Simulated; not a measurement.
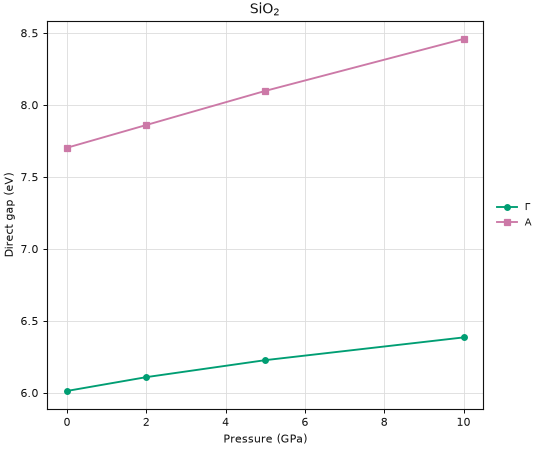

Direct gap at each named k point.

System: SiO$_{2}$, space group P3_221, 9 atoms in the cell. Cell and atoms are relaxed at each pressure; at 0 GPa, a = 5.020 Å, c = 5.509 Å (hexagonal axes). Computed with an electronic-structure code: PBE, built-in PAW, no spin polarisation, no spin-orbit coupling, 5×5×4 k mesh, 420 eV cutoff, Fermi-Dirac smearing of 0.05 eV.

How does each gap move from 0 GPa to 10 GPa?

Answer. Γ rises by 0.37 eV and A rises by 0.76 eV.

What are the pressure coefficients?

Answer. Straight lines through the points have slopes of +37 at Γ and +76 at A (meV per GPa).

The values:
| pressure | Γ (eV) | A (eV) | volume (Å³/atom) |
| --- | --- | --- | --- |
| 0 GPa | 6.01 | 7.70 | 13.36 |
| 2 GPa | 6.11 | 7.86 | 12.68 |
| 5 GPa | 6.23 | 8.10 | 11.92 |
| 10 GPa | 6.38 | 8.46 | 11.05 |

The smallest gap over all k points computed is 5.69, 5.84, 6.02 and 6.26 eV in turn; it lies up to 0.32 eV under the lowest value plotted. LDA, GGA and most meta-GGA functionals understate gaps. The mesh misses K and H, where a smaller gap can lie.

Run times: 4 timed runs behind this (PBE cell relaxation; inputs of 9 atoms) took 7.6 to 17 s of wall time each, on 4 threads of various Arm Neoverse and Intel Xeon processors. The hosts were shared with other jobs. The program was a development build.
